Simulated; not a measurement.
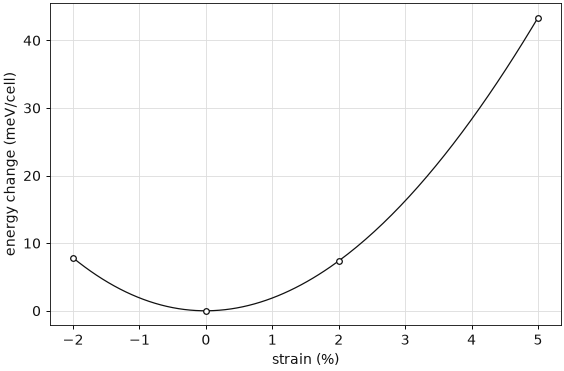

The plot gives the computed energy change against strain for As (a slab or sheet, periodic in two directions).

The given structure:
```
CELL_PARAMETERS angstrom
3.57160 0.00000 0.00000
-1.78580 3.09310 0.00000
0.00000 0.00000 28.57420
ATOMIC_POSITIONS crystal
As 0.33333 0.66667 0.47555
As 0.66667 0.33333 0.52445
```

Computed with an electronic-structure code: a free-standing sheet under strain in its plane, atoms relaxed at each strain, energy counts from the given unstrained cell, the sheet is isolated along c, plane waves with PAW datasets, Γ-centred k mesh. Level: PBE with D3(BJ), no spin polarisation.

| setting | value |
| --- | --- |
| wave cutoff | 420 eV |
| k mesh | 9×9×1 |
| occupations | Gaussian |
| smearing width | 0.02 eV |
| boundary | isolated |
| strain kind | along y |

Q: Does the undistorted structure sit at the bottom of the curve?

A: Yes: the energy rises on both sides of the starting structure, which is therefore a minimum along this path.

Note: odd k mesh can miss points on the zone edge.

Wall times with 2 atoms in the input: PBE+D3(BJ) cell relaxation, 23 s; PBE+D3(BJ) relaxation (3 runs), 32 to 37 s each. They ran on one thread (processor not recorded). Each time covers all that its run computed. The program was a development build.
